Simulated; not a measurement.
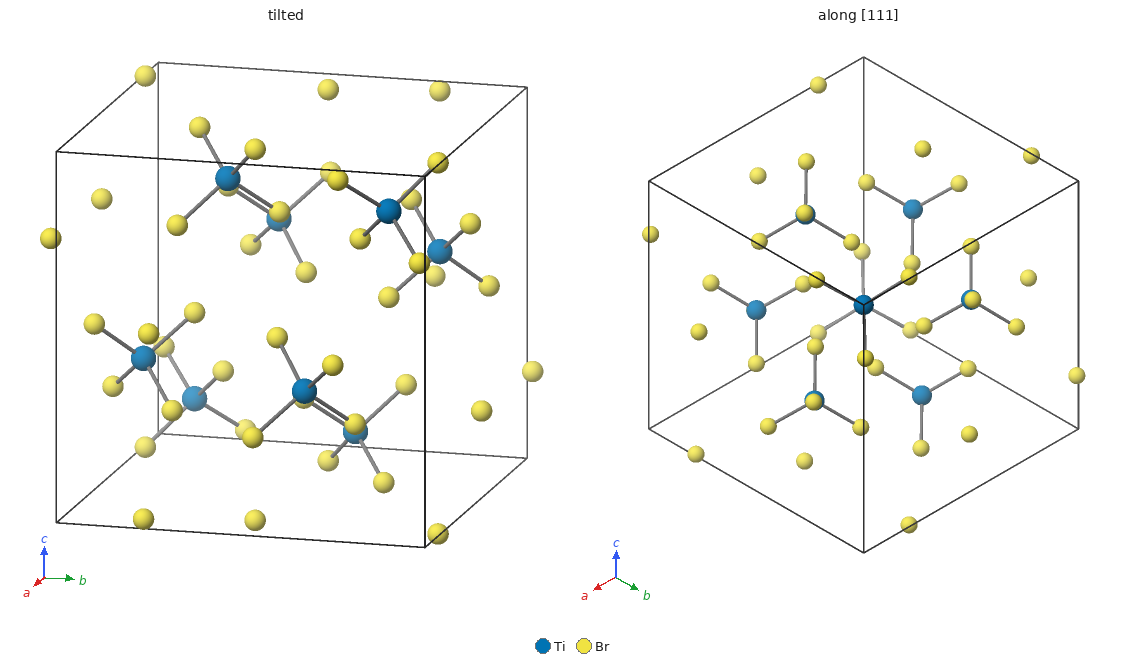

The image is a ball-and-stick drawing of a crystal, viewed slightly off an axis and along [111]. The parallelepiped is the conventional unit cell.

Notes on the structure:

The material is TiBr4. The structure has Pa-3 (No. 205) symmetry and a primitive cubic lattice. One cell contains 8 Ti, 32 Br, 40 atoms in all. The neighbours of Ti are four Br in a tetrahedral arrangement. Br bonds to one Ti. The bonds build separate TiBr4 groups.

The structure was taken from a structure listed in the Materials Project. Atoms and cell were optimised with DFT PBE, scalar-relativistic, plane waves, PAW.

Timing: the PBE cell relaxation behind this (40 atoms in its input) took 69 s on 4 threads of Intel Xeon 6975P-C (Granite Rapids), with a peak memory of 6.9 GiB. The host was shared with other jobs. The program was a development build.
